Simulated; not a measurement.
Given this structure:

```
W Se
1.0
     3.27904    0.00000    0.00000
    -1.63952    2.83973    0.00000
     0.00000    0.00000   12.79283
W Se
2 4
Direct
  0.66667 0.33333 0.25000
  0.33333 0.66667 0.75000
  0.33333 0.66667 0.38168
  0.66667 0.33333 0.88168
  0.33333 0.66667 0.11832
  0.66667 0.33333 0.61832
```

### Before looking at a picture, describe the arrangement of atoms.

Its composition is WSe2. The space group is P6_3/mmc (No. 194); the lattice is primitive hexagonal. The arrangement is known as 2H molybdenite (MoS₂) type. With Z = 2, the cell contains 2 W, 4 Se. The polyhedra are WSe6 trigonal prisms; they share edges. About every W there are six Se in a trigonal prismatic arrangement at 2.53 Å. Se is linked to three W in a trigonal pyramidal arrangement at 2.53 Å. Some metal-metal contacts may not be counted. The contacts within bonding distance build WSe2 layers parallel to (001).

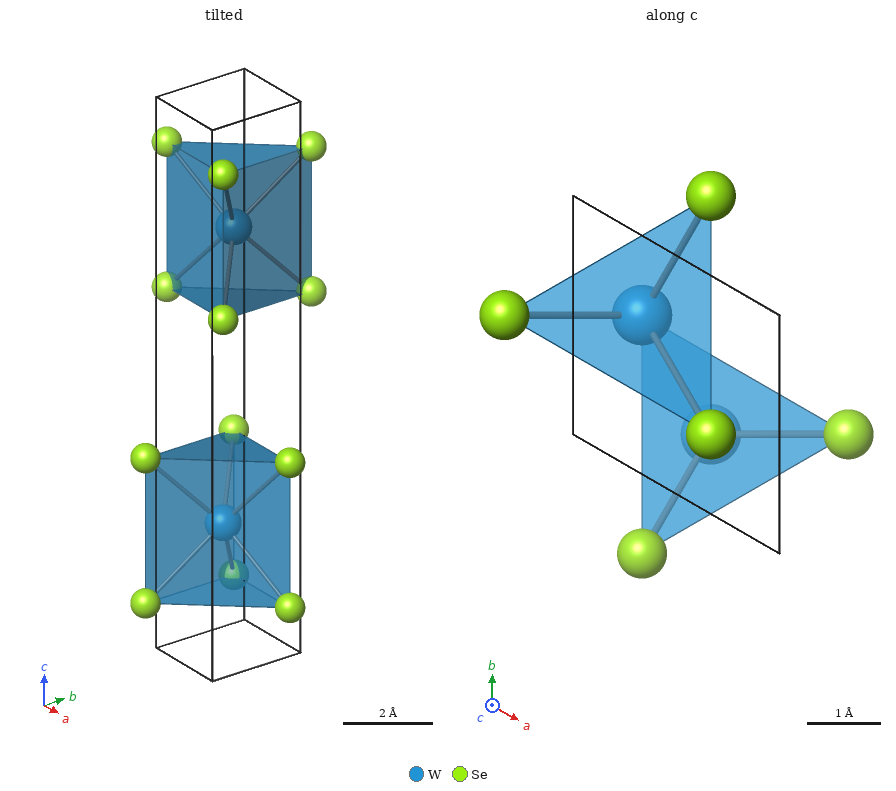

Crystal structure, polyhedral style, seen slightly off an axis and along the c axis. The parallelepiped is the conventional unit cell. Some atoms of the next cells are drawn as well. Colours: tungsten blue, selenium green.

Origin of the cell: a structure listed in the Materials Project. What is shown is the relaxed result from DFT PBE+D3(BJ), scalar-relativistic, plane waves, PAW.

A run of the PBE+D3(BJ) cell relaxation behind this (6 atoms in its input) needed 15 s on one thread of Arm Neoverse V2. Launch command: `dft run input.yaml --threads 1 --pin off --max-ram 2560MiB --backend cpu --events-out ev --progress --plain --runs-dir out`. The host was shared, so the time is rough. The program was a development build.
